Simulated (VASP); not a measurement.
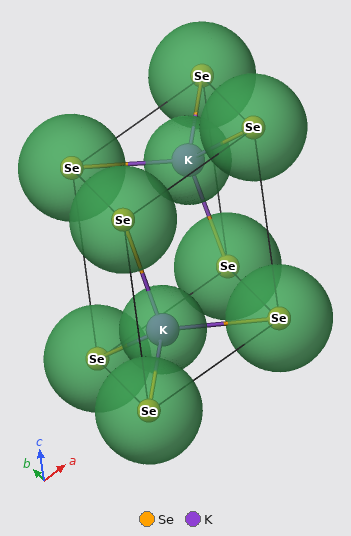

K2Se. Isosurface of the valence pseudo-density at 0.15 e/Å³ (green), seen slightly off an axis. Sticks mark near contacts.

Space group P1.

These are results of VASP, Kohn-Sham DFT of a periodic cell, PBEsol, VASP PAW PBE potentials, recommended, not measurements.

```
Se K
1.0
    -3.83800    0.00000   -3.83800
    -3.83800    3.83800    0.00000
     0.00000    3.83800   -3.83800
Se K
1 2
Direct
  0.99858 0.00021 0.00734
  0.74395 0.75142 0.75525
  0.24840 0.24767 0.24278
```

> How is the density connected at this value?

At this value the density breaks into separate islands; it holds about 85 % of the electrons treated as valence. It bridges none of the near contacts. It is pinched off along the shortest K–Se (3.25 Å), K–Se (3.30 Å), K–Se (3.35 Å) and K–Se (3.39 Å) contacts. On the grid the lowest density along these lines, outside the cores, is 0.1 e/Å³ (K–Se, 3.25 Å), 0.09 e/Å³ (K–Se, 3.30 Å), 0.08 e/Å³ (K–Se, 3.35 Å) and 0.08 e/Å³ (K–Se, 3.39 Å).

The PBEsol single point behind this (3 atoms in its input) needed 2.7 min on one MPI rank of Intel Xeon 6975P-C (Granite Rapids). Command: `mpirun -np 1 vasp_std > vasp.out`. The host was shared with other jobs, which can slow a run.
